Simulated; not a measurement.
System: CsI, space group Pm-3m (No. 221), 2 atoms in the cell.

```yaml
crystal:
  lattice:
    - [4.66521, 0.00000, 0.00000]
    - [0.00000, 4.66521, 0.00000]
    - [0.00000, 0.00000, 4.66521]
  atoms:
    - { symbol: Cs, position: [0.00000, 0.00000, 0.00000] }
    - { symbol: I, position: [0.50000, 0.50000, 0.50000] }
```

Level of theory: DFT, r2SCAN, PAW with the program's default frozen-core files, scalar-relativistic, no spin polarisation, 7×7×7 k mesh.

Predict the main features of the band structure and density of states. The path is Γ–X–M–Γ–R–X–R–M.

The bands leave a gap. The gap along this path is 4.39 eV and indirect, from the valence-band top at M to the conduction-band bottom at Γ; the smallest direct gap is 4.48 eV, at Γ. The top valence level at M is a single band, not degenerate (spin aside). The direct gaps are 4.77 eV at M, 5.88 eV at X and 4.48 eV at Γ. By projected weight, the top eV of the valence band is I almost alone.

Spin-orbit coupling is left out, which matters for I.

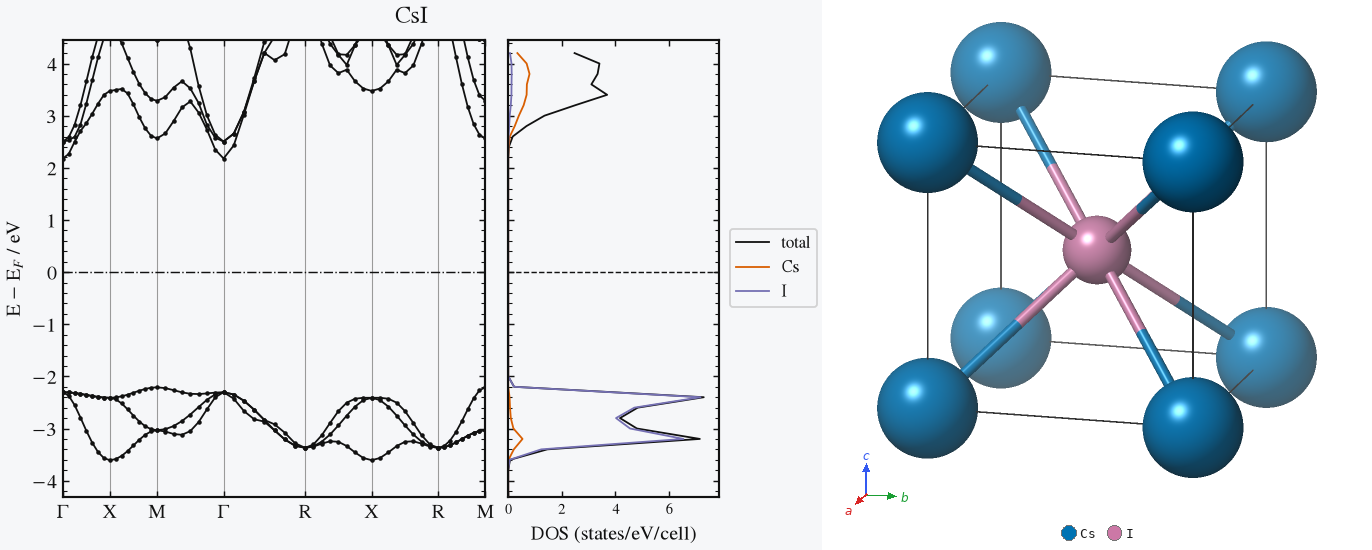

Band structure and density of states, beside the structure. Energies are counted from the Fermi level. The path runs straight from each named point to the next. The partial curves are projected on Löwdin-orthogonalised atomic shells; they sum to less than the total at higher energies, where shells without a projector contribute.

Timing: the run behind this (2 atoms in its input) needed 18 s on one thread (processor not recorded). The program was a development build.
